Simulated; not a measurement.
**Energy of HfO2 along a strain of the cell**

System: HfO2 (I4/mmm, 3 atoms in the cell).
Method: DFT PBE, scalar-relativistic, plane waves, PAW, no spin polarisation.

The 5 runs differ only in the geometry, by a strain of the cell at fixed fractional positions. Against run 3, the strain is εxx = η and εyy = η. The structure derives from an entry of the Crystallography Open Database.

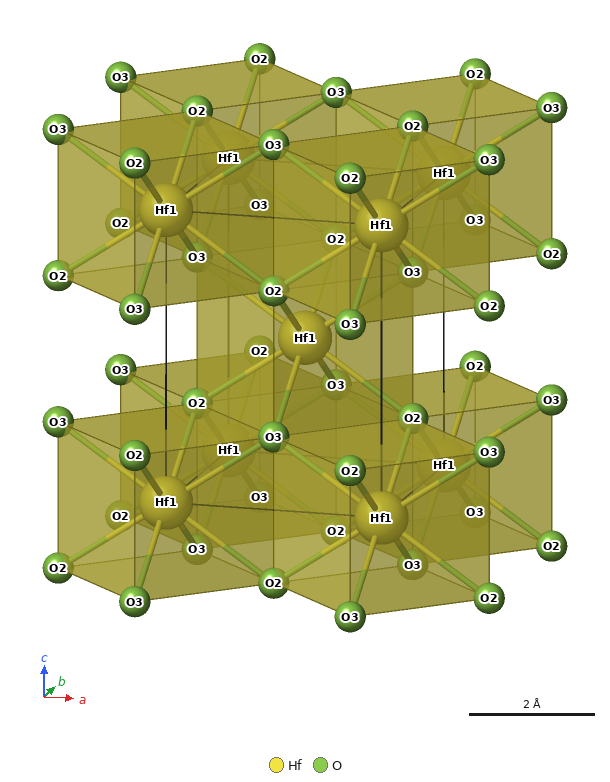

Figure 1. The structure of run 3 (polyhedral view of the cell 2 times as large as that of the calculation, set on its symmetry axes, seen slightly off an axis; polyhedra are completed across the faces of the cell; atoms are numbered from 1 in the order of the input). An atom can appear more than once, as a periodic image.

**Input of run 3**
```yaml
crystal:
  lattice:
    - [0.0, 2.5575, 2.429625]
    - [2.5575, 0.0, 2.429625]
    - [2.5575, 2.5575, 0.0]
  atoms:
    - { symbol: Hf, position: [0.0, 0.0, 0.0] }
    - { symbol: O, position: [0.25, 0.25, 0.25] }
    - { symbol: O, position: [0.75, 0.75, 0.75] }
basis:
  ecutwfc: 420
kpoints:
  mp_grid: { grid: [8, 8, 8] }
hamiltonian:
  xc: pbe
scf:
  occupations: { method: gaussian, width: 0.05 }
output:
  forces: true
  stress: true
  eigenvalues: true
```

Command:
```bash
dft run input.yaml --threads 1 --pin off --max-ram 2560MiB --backend cpu --events-out ev --progress --plain --runs-dir out
```

Lattice vectors (Å) and fractional positions of run 3:
```
   0.000000    2.557500    2.429625
   2.557500    0.000000    2.429625
   2.557500    2.557500    0.000000
Hf  0.000000  0.000000  0.000000
O   0.250000  0.250000  0.250000
O   0.750000  0.750000  0.750000
```

Run 2 differs from it as follows:
```diff
-    - [0.0, 2.5575, 2.429625]
-    - [2.5575, 0.0, 2.429625]
-    - [2.5575, 2.5575, 0.0]
+    - [0.0, 2.4935625, 2.429625]
+    - [2.4935625, 0.0, 2.429625]
+    - [2.4935625, 2.4935625, 0.0]
```

**Results, with one run withheld**

| run | strain parameter η (%) | free energy per atom, from the lowest run given (meV) | pressure (GPa) | gap on the mesh (eV) |
| --- | --- | --- | --- | --- |
| 1 | −5.0000 | 152.11 | 47.76 | 4.08 |
| 2 | −2.5000 | ? | ? | ? |
| 3 | 0.0000 | 0.00 | 11.12 | 3.24 |
| 4 | 2.5000 | 17.76 | −1.74 | 2.83 |
| 5 | 5.0000 | 85.25 | −11.87 | 2.44 |

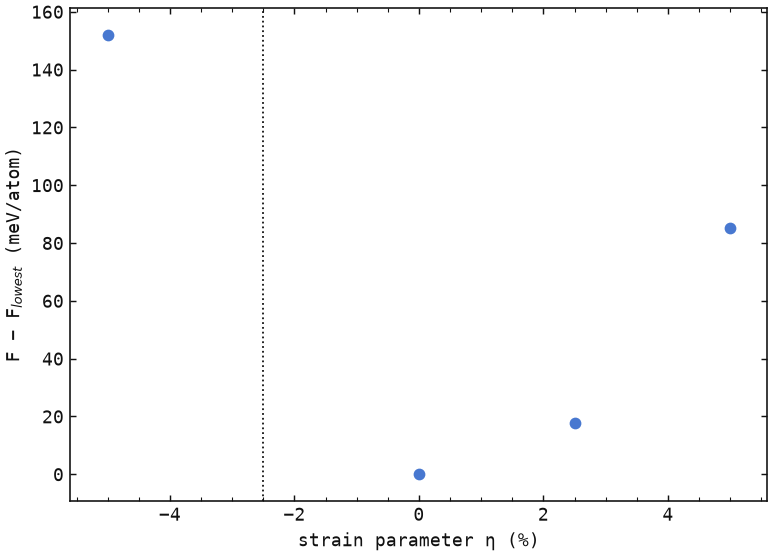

Figure 2. Free energy per atom of the runs given; the dotted line marks run 2.

What should run 2 give?

A quadratic polynomial in the coordinate, fitted to the 4 runs given, misses them by at most 2.80 meV per atom. With x = η − 0.6250, it reads F = −0.16759 − 0.69958 x + 4.6773 x² (meV per atom). At run 2 it gives 47.70 meV per atom, and the run itself gives 41.15. The fit has its minimum at η = 0.6998 %. The gap on the mesh goes, without turning, from 4.08 eV in run 1 to 2.44 eV in run 5; run 2 has 3.67 eV. These are gaps of this functional on this mesh, which can miss the band edges; they aren't the measured gap.

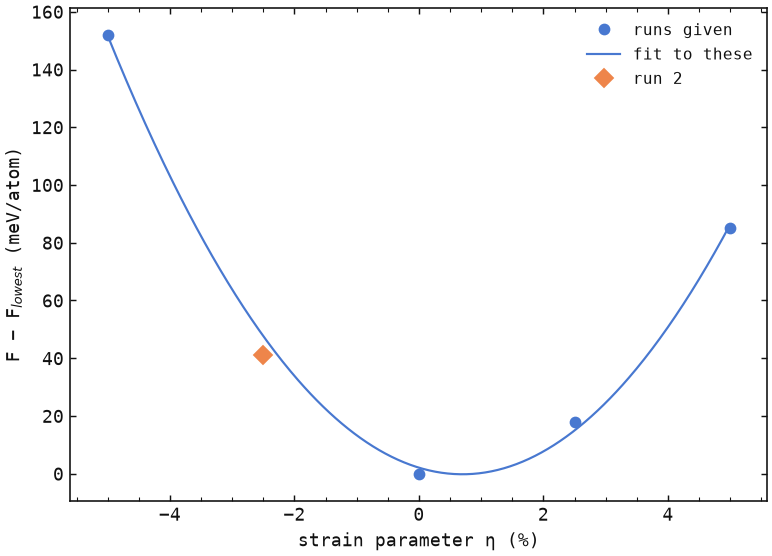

Figure 3. The fit and the withheld run.

**Output, shortened to warnings, some set-up lines, iterations and results (run 2)**
```
Basis set: ecut = 420 eV, 585 PW (Γ), exchange–correlation on 48×48×48 points (8 copies of the dense FFT grid, shifted against one another)
Symmetry: 16 space group operations
k-points: 59 of 512
Initial density: superposition of atomic densities (neutral atoms: chi_scale 0, normalization atom), corrected by the library's trained network
[...]
SCF iter   1: F=—  HF=-16861.159050 eV  |F-HF|=—  |Δ(HF+E_count)|=         —  Δρ=2.82e-3  dr2=1.58e-3  ethr=1.77e-3  ⟨swp⟩=4.9  Hψ=5031  notcnv=0
SCF iter   2: F=—  HF=-16861.159914 eV  |F-HF|=—  |Δ(HF+E_count)|=   8.64e-4  Δρ=1.95e-3  dr2=6.52e-4  ethr=4.15e-6  ⟨swp⟩=2.0  Hψ=2736  notcnv=0
SCF iter   3: F=—  HF=-16861.159959 eV  |F-HF|=—  |Δ(HF+E_count)|=   4.49e-5  Δρ=8.56e-4  dr2=9.87e-5  ethr=1.71e-6  ⟨swp⟩=2.1  Hψ=2209  notcnv=0
SCF iter   4: F=—  HF=-16861.160092 eV  |F-HF|=—  |Δ(HF+E_count)|=   1.33e-4  Δρ=1.56e-4  dr2=3.64e-6  ethr=2.60e-7  ⟨swp⟩=2.3  Hψ=2323  notcnv=0
SCF iter   5: F=—  HF=-16861.160097 eV  |F-HF|=—  |Δ(HF+E_count)|=   5.09e-6  Δρ=4.70e-5  dr2=3.87e-7  ethr=9.58e-9  ⟨swp⟩=2.1  Hψ=2406  notcnv=0
SCF iter   6: F=-16861.160098 eV  HF=-16861.160098 eV  |F-HF|=2.96e-8  |Δ(HF+E_count)|=   7.06e-8  Δρ=2.05e-5  dr2=5.09e-8  ethr=2.63e-10  ⟨swp⟩=5.7  Hψ=6050  notcnv=0
SCF 1 converged in 6 iterations: F = -16861.160098 eV  dr2 = 5.09e-8
SCF converged after 6 iterations
Free energy (F): -16861.160098 eV
Harris-Foulkes:  -16861.160098 eV  (|F-HF|=2.96e-8)
Internal energy: -16861.160098 eV  (E = F + TS)
E sigma→0 (E₀):  -16861.160098 eV
Fermi energy:    19.697635 eV
--- Per-component energies (eV) ---
  E_band       = 118.303662
  E_kinetic    = 779.887539
  E_local      = -5516.262808  (includes V_loc(G=0)·N_el)
  E_nonlocal   = -1146.081890
  E_hartree    = 2553.316362
  E_xc         = -449.995481
  E_vxc        = -457.846996  (∫ρ·V_xc dr)
  E_paw        = -7244.563820  (= ΣΔE_a)
  E_vpaw       = 1351.960160  (= ΣTr[D̂ρ^β])
  E_aug_tail   = 0.004939  (compensation charges beyond the density's cutoff)
  E_ewald      = -5837.464939
  E_smearing   = -0.000000  (= −TS)
  E_closure    = 0.000000  (closes the sum)
  Σ components = -16861.160098   (vs F -16861.160098, Δ=0.00e0)
--- Forces (eV/Å), atoms counted from 1 ---
  atom   1  Hf    -0.00000000     0.00000000     0.00000000
  atom   2  O      0.00000000     0.00000000     0.00000000
  atom   3  O     -0.00000000     0.00000000     0.00000000
  max |Σ_I F_I| component: 6.31e-30 eV/Å
--- Stress (GPa, compression-positive) ---
       22.993919       0.000000       0.000000
        0.000000      22.993919       0.000000
        0.000000       0.000000      36.101033
  P = ⅓ Tr σ = 27.3630 GPa (273.630 kbar)
```

Notes: Spin–orbit coupling is left out, which matters for Hf.

Run times: 5 timed runs behind this (PBE single point; inputs of 3 atoms) needed 1.6 to 6.5 s of wall time each (median 2.9 s), on one thread of Intel Xeon Platinum 8259CL (Skylake/Cascade Lake). The hosts were shared with other jobs. The program was a development build.
